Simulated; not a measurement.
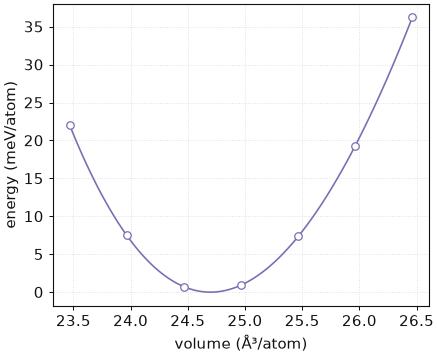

The picture above shows the energy against volume for Te₂Mo, space group P6_3/mmc (No. 194).

Starting cell:
```
Te Mo
1.0
     3.51820    0.00000    0.00000
    -1.75910    3.04685    0.00000
     0.00000    0.00000   13.97360
Te Mo
4 2
Direct
  0.66667 0.33333 0.37900
  0.33333 0.66667 0.87900
  0.66667 0.33333 0.12100
  0.33333 0.66667 0.62100
  0.66667 0.33333 0.75000
  0.33333 0.66667 0.25000
```

How it was computed, with an electronic-structure code: all-electron LAPW DFT, no spin polarisation; energies at scaled volumes of the given cell, shape and fractions fixed, counted from the fit's minimum, third-order Birch-Murnaghan fit. Level: PBEsol.

```csv
setting,value
k mesh,9×9×2
occupations,Fermi–Dirac
smearing width,0.05 eV
potentials,"all electron LAPW, scalar relativistic"
program settings,basis error eV/atom 0.001
```

This calculation gives: equilibrium volume 24.70 Å³/atom and bulk modulus 105 GPa.

Now Te is replaced by S on all its sites, which gives MoS₂ in the same structure. The second calculation uses k mesh 10×10×3. What happens?

The equilibrium volume falls from 24.70 to 17.52 Å³/atom (−29 %) and the bulk modulus rises from 105 to 157 GPa (+50 %).

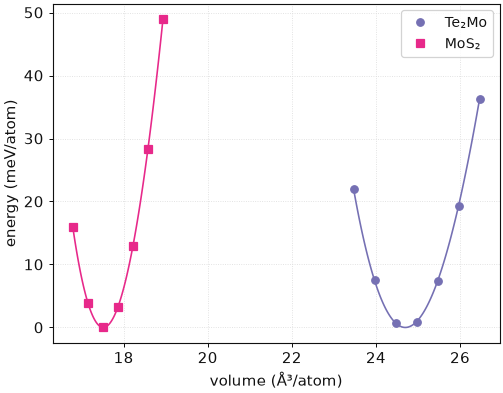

The two results together.

For both, limits of the calculation: the atomic fractions, and in a volume scan the shape, are frozen while scaling, which makes layered, chain and framework solids too stiff.

V0 and the bulk modulus come from third-order Birch–Murnaghan fits.

Cost: of two timed runs behind this (PBEsol equation of state; inputs of 6 atoms), the shorter took 92 s of wall time and the longer 3.2 min, on 4 threads of Arm Neoverse V1 or Arm Neoverse V2. The hosts were shared, so the times are rough. The program was a development build.
